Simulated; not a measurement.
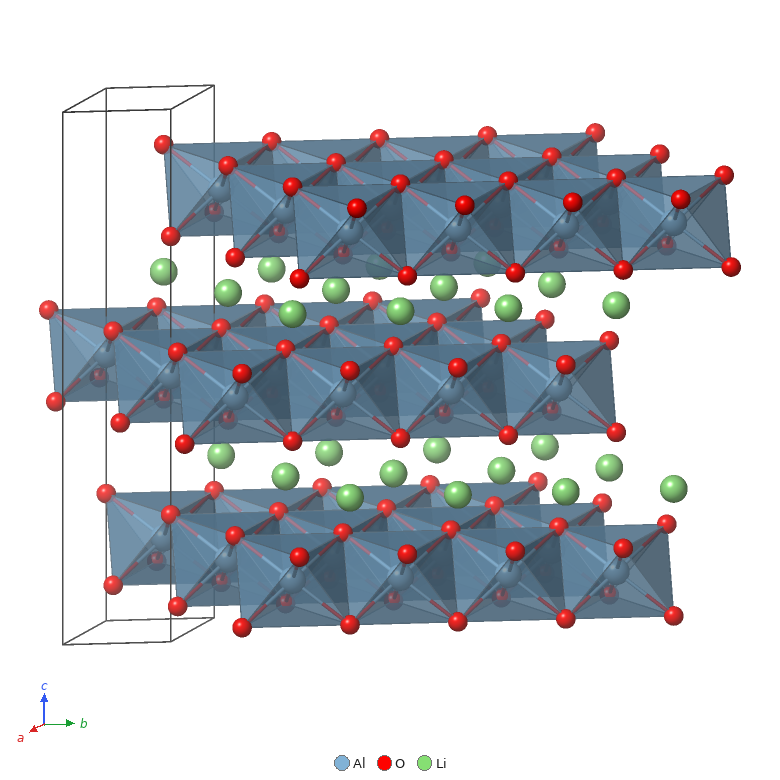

Polyhedra are drawn about Al (bonds: Al–O below 2.1 Å); other atoms are plain spheres.

The compound is LiAlO2 (space group R-3m, No. 166), taken as the input geometry of an electronic-structure calculation (not necessarily at equilibrium).

Sharing among the drawn polyhedra:

```
site       polyhedron  corner-sharing neighbours  edge-sharing  face-sharing  bond (Å)
  Al  AlO6 octahedron                          0             6             0      1.91
```

They form layers of edge-sharing octahedra parallel to (001). Their corner atoms also have Li as close neighbours (those links are not drawn).

Timing: the PBEsol single point behind this (16 atoms in its input) needed 1.8 s (wall time) on 4 threads (processor not recorded). The program was a development build.
